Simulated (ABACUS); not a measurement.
# Fe2O3 (Hematite) (R-3c) in ABACUS: equation of state

How stiff is Fe2O3 (Hematite) in PBE, and what volume does it want? The cell is scaled to several volumes.

Program: ABACUS 3.10.1. These are calculated values, not measurements. Logs are shortened: lines on timing, memory, paths and dates and some standing lists are left out, and cuts for length are marked.

## Step 1: Starting point

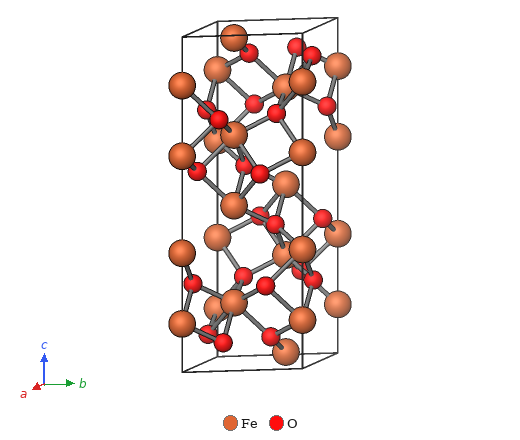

The structure, seen slightly off an axis (iron orange, oxygen red).

## Step 2: Equation of state, PBE, collinear spin, ferromagnetic start, 9.49 Å³/atom (volume scaled by 0.94)

The input, INPUT:

```
INPUT_PARAMETERS
suffix              Fe2O3
calculation         scf
basis_type          pw
pseudo_dir          ./
symmetry            1
dft_functional      pbe
ecutwfc             90
pseudo_rcut         10
nspin               2
nbands              66
ks_solver           dav
smearing_method     fd
smearing_sigma      0.00367493
scf_thr             1e-08
scf_nmax            100
mixing_type         broyden
mixing_beta         0.4
cal_force           1
cal_stress          1
kpar                4
```

The input, STRU:

```
ATOMIC_SPECIES
Fe 55.8450 Fe.upf
O 15.9990 O.upf

LATTICE_CONSTANT
1.8897261246

LATTICE_VECTORS
2.4675774079 1.4246564807 4.4969532964
-2.4675774079 1.4246564807 4.4969532964
0.0000000000 -2.8493129614 4.4969532964

ATOMIC_POSITIONS
Direct

Fe
0.0
4
0.3553000000 0.3553000000 0.3553000000 1 1 1 mag 3
0.1447000000 0.1447000000 0.1447000000 1 1 1 mag 3
0.6447000000 0.6447000000 0.6447000000 1 1 1 mag 3
0.8553000000 0.8553000000 0.8553000000 1 1 1 mag 3

O
0.0
6
0.5559000000 0.2500000000 0.9441000000 1 1 1 mag 0
0.2500000000 0.9441000000 0.5559000000 1 1 1 mag 0
0.9441000000 0.5559000000 0.2500000000 1 1 1 mag 0
0.4441000000 0.7500000000 0.0559000000 1 1 1 mag 0
0.7500000000 0.0559000000 0.4441000000 1 1 1 mag 0
0.0559000000 0.4441000000 0.7500000000 1 1 1 mag 0
```

The input, KPT:

```
K_POINTS
0
Gamma
7 7 7 0 0 0
```

Potentials or basis: PseudoDojo NC SR 0.4.1 PBE standard, plane waves.

On the command line:

```bash
> OMP_NUM_THREADS=1 mpirun -np 4 abacus > log
```

running log:

```text
ABACUS v3.10.1

               Atomic-orbital Based Ab-initio Computation at UStc

 ------------------------------------------------------------------------------------

 READING GENERAL INFORMATION
                           global_out_dir = OUT.Fe2O3/
                           global_in_card = INPUT
                               pseudo_dir = ./
[... 8 lines left out ...]

 READING ATOM TYPE 1
                               atom label = Fe
                      L=0, number of zeta = 1
                      L=1, number of zeta = 1
                      L=2, number of zeta = 1
             number of atom for this type = 4
               magnetization of element 1 = 3

 READING ATOM TYPE 2
                               atom label = O
                      L=0, number of zeta = 1
                      L=1, number of zeta = 1
                      L=2, number of zeta = 1
             number of atom for this type = 6
               magnetization of element 2 = 0

                        TOTAL ATOM NUMBER = 10
DIRECT COORDINATES
    atom                   x                   y                   z     mag                  vx                  vy                  vz
taud_Fe1            0.3553000000        0.3553000000        0.3553000000  3.0000        0.0000000000        0.0000000000        0.0000000000
taud_Fe2            0.1447000000        0.1447000000        0.1447000000  3.0000        0.0000000000        0.0000000000        0.0000000000
taud_Fe3            0.6447000000        0.6447000000        0.6447000000  3.0000        0.0000000000        0.0000000000        0.0000000000
taud_Fe4            0.8553000000        0.8553000000        0.8553000000  3.0000        0.0000000000        0.0000000000        0.0000000000
taud_O1            0.5559000000        0.2500000000        0.9441000000  0.0000        0.0000000000        0.0000000000        0.0000000000
taud_O2            0.2500000000        0.9441000000        0.5559000000  0.0000        0.0000000000        0.0000000000        0.0000000000
taud_O3            0.9441000000        0.5559000000        0.2500000000  0.0000        0.0000000000        0.0000000000        0.0000000000
taud_O4            0.4441000000        0.7500000000        0.0559000000  0.0000        0.0000000000        0.0000000000        0.0000000000
taud_O5            0.7500000000        0.0559000000        0.4441000000  0.0000        0.0000000000        0.0000000000        0.0000000000
taud_O6            0.0559000000        0.4441000000        0.7500000000  0.0000        0.0000000000        0.0000000000        0.0000000000

                          Volume (Bohr^3) = 640.099
                             Volume (A^3) = 94.8528

 Lattice vectors: (Cartesian coordinate: in unit of a_0)
             +2.46758            +1.42466            +4.49695
             -2.46758            +1.42466            +4.49695
                   +0            -2.84931            +4.49695
 Reciprocal vectors: (Cartesian coordinate: in unit of 2 pi/a_0)
            +0.202628           +0.116987          +0.0741243
            -0.202628           +0.116987          +0.0741243
                   +0           -0.233975          +0.0741243
 The esolver type has been set to : ksdft_pw

                PAO radial cut off (Bohr) = 10

 Read in pseudopotential file is Fe.upf
                     pseudopotential type = NC
          exchange-correlation functional = PBE
                 nonlocal core correction = 1
                        valence electrons = 16
                                     lmax = 2
                           number of zeta = 4
                     number of projectors = 6
                           L of projector = 0
[... 5 lines left out ...]
                PAO radial cut off (Bohr) = 10

 Read in pseudopotential file is O.upf
                     pseudopotential type = NC
          exchange-correlation functional = PBE
                 nonlocal core correction = 1
                        valence electrons = 6
                                     lmax = 2
                           number of zeta = 2
                     number of projectors = 5
                           L of projector = 0
                           L of projector = 0
                           L of projector = 1
                           L of projector = 1
                           L of projector = 2
     initial pseudo atomic orbital number = 64
 The readin total magnetization is 12

 SETUP THE ELECTRONS NUMBER
            electron number of element Fe = 16
      total electron number of element Fe = 64
             electron number of element O = 6
       total electron number of element O = 36
            AUTOSET number of electrons:  = 100
                           occupied bands = 50
                                   NBANDS = 66
                                   NLOCAL = 90

%%%%%%%%%%%%%%%%%%%%%%%%%%%%%%%%%%%%%%%%%%%%%%%%%%%%%%%%%%%%%%%%%%%%%%%%%%%%%%%%%%%%%%%%%%%%%%%%%%%%%%%%%%
 Warning: the number of valence electrons in pseudopotential > 8 for Fe: [Ar] 3d6 4s2
 Pseudopotentials with additional electrons can yield (more) accurate outcomes, but may be less efficient.
 If you're confident that your chosen pseudopotential is appropriate, you can safely ignore this warning.
[... 81 lines left out ...]
                                   nkstot = 343
                       right hand lattice = 1
(for reciprocal lattice: )
                             BRAVAIS TYPE = 7
                     BRAVAIS LATTICE NAME = 07. Rhombohedral (Trigonal) cell
                                    ibrav = 7
                       right hand lattice = 1
(for k-lattice: )
                             BRAVAIS TYPE = 7
                     BRAVAIS LATTICE NAME = 07. Rhombohedral (Trigonal) cell
                                    ibrav = 7
                       right hand lattice = 1
                        ROTATION MATRICES = 12
                               nkstot_ibz = 44
K-POINTS REDUCTION ACCORDING TO SYMMETRY
     IBZ    DIRECT_X    DIRECT_Y    DIRECT_Z  WEIGHT  ibz2bz
       1  0.00000000  0.00000000  0.00000000  0.0029       0
       2  0.14285714  0.00000000  0.00000000  0.0175       1
       3  0.28571429  0.00000000  0.00000000  0.0175       2
       4  0.42857143  0.00000000  0.00000000  0.0175       3
       5  0.14285714  0.14285714  0.00000000  0.0175       8
       6  0.28571429  0.14285714  0.00000000  0.0350       9
[... 22 lines left out ...]
      29 -0.42857143  0.42857143  0.14285714  0.0350      74
      30 -0.28571429  0.42857143  0.14285714  0.0350      75
[... 14 further k points ...]

                               nkstot now = 44
[... K-POINTS DIRECT COORDINATES: 44 rows ...]

           k-point number in this process = 11
       minimum distributed K point number = 11
[... stars of the k points ...]
                             nks(nspin=2) = 22
                          nkstot(nspin=2) = 88

[... K-POINTS CARTESIAN COORDINATES: 22 rows ...]

[... K-POINTS DIRECT COORDINATES: 22 rows ...]

 SETUP PLANE WAVES FOR WAVE FUNCTIONS
     energy cutoff for wavefunc (unit:Ry) = 90
              fft grid for wave functions = [ 64, 64, 64 ]
                    number of plane waves = 10497
                         number of sticks = 647

 PARALLEL PW FOR WAVE FUNCTIONS
     PROC   COLUMNS(POT)             PW
        1            647          10497
 --------------- sum -------------------
        1            647          10497

 SETUP NONLOCAL PSEUDOPOTENTIALS IN PLANE WAVE BASIS
 Fe non-local projectors:
 projector 1 L=0
 projector 2 L=0
 projector 3 L=1
 projector 4 L=1
 projector 5 L=2
 projector 6 L=2
 O non-local projectors:
 projector 1 L=0
 projector 2 L=0
 projector 3 L=1
 projector 4 L=1
 projector 5 L=2
      TOTAL NUMBER OF NONLOCAL PROJECTORS = 150

 Init Non-Local PseudoPotential table :
 Init Non-Local-Pseudopotential done.

                                     npwx = 9233

 Make real space PAO into reciprocal space.
       max mesh points in Pseudopotential = 1001
     dq(describe PAO in reciprocal space) = 0.01
                                    max q = 1143

 number of pseudo atomic orbitals for Fe is 4
WARNING: norm of atomic wavefunction # 4 of atomic type Fe is 0.999905, renormalized

 number of pseudo atomic orbitals for O is 2

 -------------------------------------------
 SELF-CONSISTENT
 -------------------------------------------
                                 init_chg = atomic

 PW ALGORITHM --------------- ION=   1  ELEC=   1--------------------------------

          total magnetism (Bohr mag/cell) = 15.1297
       absolute magnetism (Bohr mag/cell) = 15.1297
                        nelec for spin up = 57.5649
                      nelec for spin down = 42.4351
[... 177 lines left out ...]
 Density error is 7.63283753895e-09
                          Error Threshold = 2.98368896254e-11
----------------------------------------------------------
     Energy           Rydberg                 eV
----------------------------------------------------------
 E_KohnSham     -1201.0300921758     -16340.8527230555
 E_KS(sigma->0) -1201.0266920078     -16340.8064613976
 E_Harris       -1201.0301895950     -16340.8540485123
 E_band         -88.2611803485       -1200.8549649451
 E_one_elec     -573.1692149160      -7798.3672410445
 E_Hartree      341.8574017669       4651.2085675047
 E_xc           -192.3789401244      -2617.4497608922
 E_Ewald        -777.3325385664      -10576.1517653077
 E_entropy(-TS) -0.0068003358        -0.0925233158
 E_descf        0.0000000000         0.0000000000
 E_exx          0.0000000000         0.0000000000
 E_Fermi        0.9373376101         12.7531324471
----------------------------------------------------------

 charge density convergence is achieved
 final etot is -16340.852723 eV
 EFERMI = 12.753132447 eV

 STATE ENERGY(eV) AND OCCUPATIONS    NSPIN == 2
SPIN UP :
 1/11 kpoint (Cartesian) = 0.0000 0.0000 0.0000 (9211 pws)
       1       -77.2674     0.00291545
       2       -77.2636     0.00291545
       3       -77.2616     0.00291545
       4       -77.2585     0.00291545
       5       -43.4484     0.00291545
       6       -43.4388     0.00291545
[... 398 lines left out ...]
      65        22.7666        0.00000
      66        23.6936        0.00000

[... levels at 16 further k points ...]

------------------------------------------------------------------------------------------
 TOTAL-FORCE (eV/Angstrom)
------------------------------------------------------------------------------------------
                       Fe1         0.0000000000         0.0000000000        -1.0324645468
                       Fe2         0.0000000000         0.0000000000         1.0324645468
                       Fe3         0.0000000000         0.0000000000         1.0324645468
                       Fe4         0.0000000000         0.0000000000        -1.0324645468
                        O1         0.0380321320         0.0658735849         0.0000000000
                        O2         0.0380321320        -0.0658735849         0.0000000000
                        O3        -0.0760642640         0.0000000000         0.0000000000
                        O4        -0.0380321320        -0.0658735849         0.0000000000
                        O5        -0.0380321320         0.0658735849         0.0000000000
                        O6         0.0760642640         0.0000000000         0.0000000000
------------------------------------------------------------------------------------------

----------------------------------------------------------------
 TOTAL-STRESS (KBAR)
----------------------------------------------------------------
        97.3235237621         0.0000000000        -0.0000000000
        -0.0000000000        97.3235237617        -0.0000000000
         0.0000000000         0.0000000000        74.5399402591
----------------------------------------------------------------
 TOTAL-PRESSURE: 89.728996 KBAR

 --------------------------------------------
 !FINAL_ETOT_IS -16340.8527230555300775 eV
 --------------------------------------------
```

Run time: 5.7 min. Hardware: 4 MPI ranks of Intel Xeon Platinum 8488C (Sapphire Rapids), shared host; peak memory 2.1 GiB.

What came out:

- Free energy: -16340.8527 eV
- Pressure: 9.0 GPa
- Largest force: 1.032 eV/Å
- Band gap on the k mesh: none (metal or under the smearing width)
- Net moment: 14.16 μB per cell
- Absolute moment: 14.18 μB per cell

Caveat: semilocal functionals often make such compounds metallic where correlation or magnetic order opens a gap, which also shifts bond lengths; only a ferromagnetic start was run, and an antiferromagnetic order may lie lower in energy.

## Step 3: Equation of state, PBE, collinear spin, ferromagnetic start, 9.69 Å³/atom (volume scaled by 0.96)

INPUT is that of step 2.

STRU, as its differences from that of step 2:

```diff
@@ -8,5 +8,5 @@
 LATTICE_VECTORS
-2.4675774079 1.4246564807 4.4969532964
--2.4675774079 1.4246564807 4.4969532964
-0.0000000000 -2.8493129614 4.4969532964
+2.4849552861 1.4346896034 4.5286230251
+-2.4849552861 1.4346896034 4.5286230251
+0.0000000000 -2.8693792067 4.5286230251
```

KPT is that of step 2.

Potentials or basis: PseudoDojo NC SR 0.4.1 PBE standard, plane waves.

On the command line:

```bash
> OMP_NUM_THREADS=1 mpirun -np 4 abacus > log
```

It took 5.6 min on 4 MPI ranks of Intel Xeon Platinum 8488C (Sapphire Rapids), shared host; peak memory 2.1 GiB.

It converged, with:

| Item | Value |
| --- | --- |
| Free energy | -16340.9558 eV |
| Pressure | 7.1 GPa |
| Largest force | 0.845 eV/Å |
| Band gap on the k mesh | none (metal or under the smearing width) |
| Net moment | 15.29 μB per cell |
| Absolute moment | 15.30 μB per cell |

Caveat: semilocal functionals often make such compounds metallic where correlation or magnetic order opens a gap, which also shifts bond lengths; only a ferromagnetic start was run, and an antiferromagnetic order may lie lower in energy.

(Continued in part 2 of 2.)
